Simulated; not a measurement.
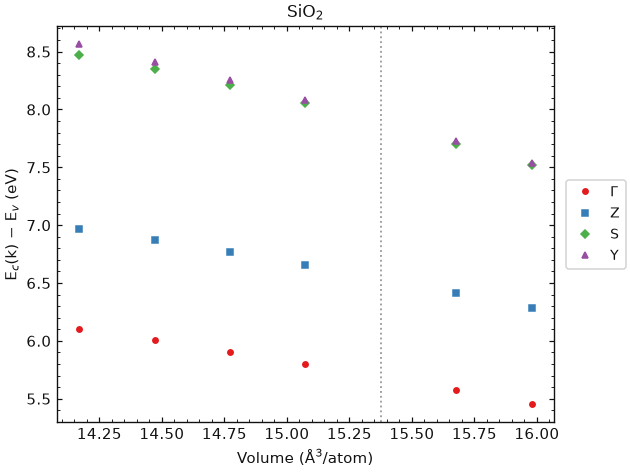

Lowest conduction level at each named k point, counted from the valence-band top at Γ. In reduced coordinates of the cell that was run, Z is (0.5, 0, 0), S is (0, 0, 0.5) and Y is (0, −0.5, 0.5). One run is left out (dotted line).

System: SiO2, space group Ama2, 12 atoms in the primitive cell. The cell is scaled at fixed shape and fractional positions. At 15.07 Å³/atom, a = 8.28 Å, b = 5.06 Å, c = 5.06 Å, α = 121.21°, β = 90.00°, γ = 90.00°. Computed with an electronic-structure code: PBE, built-in PAW, no spin polarisation, no spin-orbit coupling, 4×6×6 k mesh, 420 eV cutoff, Fermi-Dirac smearing of 0.05 eV.

| volume | Γ (eV) | Z (eV) | S (eV) | Y (eV) |
| --- | --- | --- | --- | --- |
| 14.17 Å³/atom | 6.10 | 6.97 | 8.47 | 8.56 |
| 14.47 Å³/atom | 6.01 | 6.87 | 8.35 | 8.41 |
| 14.77 Å³/atom | 5.91 | 6.77 | 8.21 | 8.25 |
| 15.07 Å³/atom | 5.80 | 6.66 | 8.05 | 8.08 |
| 15.68 Å³/atom | 5.58 | 6.42 | 7.71 | 7.73 |
| 15.98 Å³/atom | 5.45 | 6.29 | 7.52 | 7.54 |

Fill in the row for 15.38 Å³/atom.

Fits through the other points against the logarithm of the volume give 5.69 eV at Γ, 6.54 eV at Z, 7.89 eV at S and 7.91 eV at Y (parabolas). The run itself gives 5.69, 6.54, 7.88 and 7.91 eV, within 0.01 eV of the estimates.

LDA, GGA and most meta-GGA functionals understate gaps. The usual form of SiO2 is α-quartz.

Run times: 7 timed runs behind this (PBE single point; inputs of 12 atoms) took 5.1 to 9.5 s of wall time each (median 5.5 s), on 4 threads of Arm Neoverse V2. Launch command: `dft run input.yaml --threads 4 --pin off --max-ram 11264MiB --backend cpu --events-out ev --progress --plain --runs-dir out`. The hosts were shared with other jobs. The program was a development build.
